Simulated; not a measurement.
Input

```
crystal:
  lattice:
    - [1.5565709103, -4.9009609359, 0.0]
    - [1.5565709103, 4.9009609359, 0.0]
    - [0.0, 0.0, 7.2975860801]
  atoms:
    - { symbol: Ca, position: [0.74983703, 0.25016297, 0.25] }
    - { symbol: Ca, position: [0.25016297, 0.74983703, 0.75] }
    - { symbol: Rh, position: [0.0, 0.0, 0.5], spin: 0.5 }
    - { symbol: Rh, position: [0.0, 0.0, 0.0], spin: 0.5 }
    - { symbol: O, position: [0.07550895, 0.92449105, 0.25], spin: 0.16 }
    - { symbol: O, position: [0.92449105, 0.07550895, 0.75], spin: 0.16 }
    - { symbol: O, position: [0.37341133, 0.62658867, 0.44780441], spin: 0.11 }
    - { symbol: O, position: [0.62658867, 0.37341133, 0.55219559], spin: 0.11 }
    - { symbol: O, position: [0.37341133, 0.62658867, 0.05219559], spin: 0.11 }
    - { symbol: O, position: [0.62658867, 0.37341133, 0.94780441], spin: 0.11 }
basis:
  ecutwfc: 420
kpoints:
  mp_grid: { grid: [12, 12, 6] }
hamiltonian:
  xc: pbe
scf:
  occupations: { method: gaussian, width: 0.1 }
output:
  forces: true
  stress: true
  eigenvalues: true
  populations: true
  write_density: true
  write_potential: true
  elf: true
  volumetric_format: npy
magnetization:
  spin_polarized: true
relax:
  adjacent_minimum: "off"
  f_tol: 0.005
  max_steps: 80
  cell: { stress_tol: 0.05 }
```

Run with:

```sh
dft run input.yaml --threads 2 --pin off --max-ram 5120MiB --backend cpu --events-out ev --progress --plain --runs-dir out
```

Below, planes, directions and counts refer to the conventional cell (a = 3.14 Å, b = 9.88 Å, c = 7.35 Å, α = 90.00°, β = 90.00°, γ = 90.00°).

The fields are those of the relaxed geometry.

Space group Cmcm; a cell that goes back to a database of computed crystals (as listed there, or changed since), not necessarily the ambient phase; spin-polarised.

Theory: DFT PBE, scalar-relativistic, plane waves, PAW.

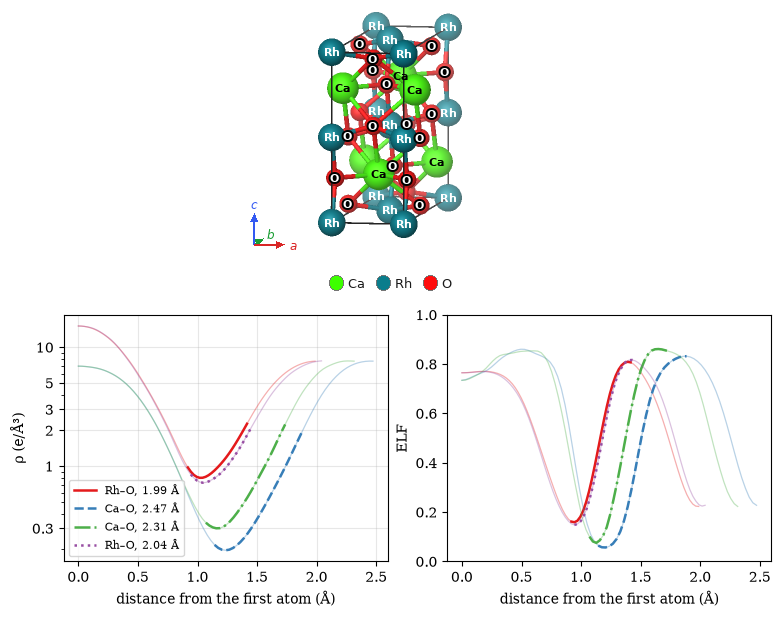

CaRhO3. Valence pseudo-density and electron localisation function along straight lines between neighbouring atoms. Thin, pale parts lie inside the atomic spheres. The structure is drawn too.

In a PAW calculation such maps are meaningful between the atoms, not at the nuclei.

What can be read from the curves?

Rh–O (1.99 Å): ρ at the midpoint is about 0.81 e/Å³; the ELF peaks at about 0.80 in the valence shell of O, 0.6 Å from its nucleus, and is about 0.20 at the midpoint.
Ca–O (2.47 Å): the density is about 0.2 e/Å³ at the midpoint; the ELF is about 0.05 at the midpoint: no shared electron pair shows on this line.
Ca–O (2.31 Å): ρ at the midpoint is about 0.3 e/Å³; the ELF peaks at about 0.85 in the valence shell of O, 0.7 Å from its nucleus, and drops to about 0.10 between the two atoms: no shared electron pair shows on this line.
Rh–O (2.04 Å): the density is about 0.73 e/Å³ at the midpoint; the ELF peaks at about 0.80 in the valence shell of O, 0.6 Å from its nucleus, and is about 0.20 at the midpoint.

A run of the PBE cell relaxation behind this (10 atoms in its input) took 13 min of wall time on 2 threads of Arm Neoverse V1, with a peak memory of 1.5 GiB. The host was shared, and the program was a development build.
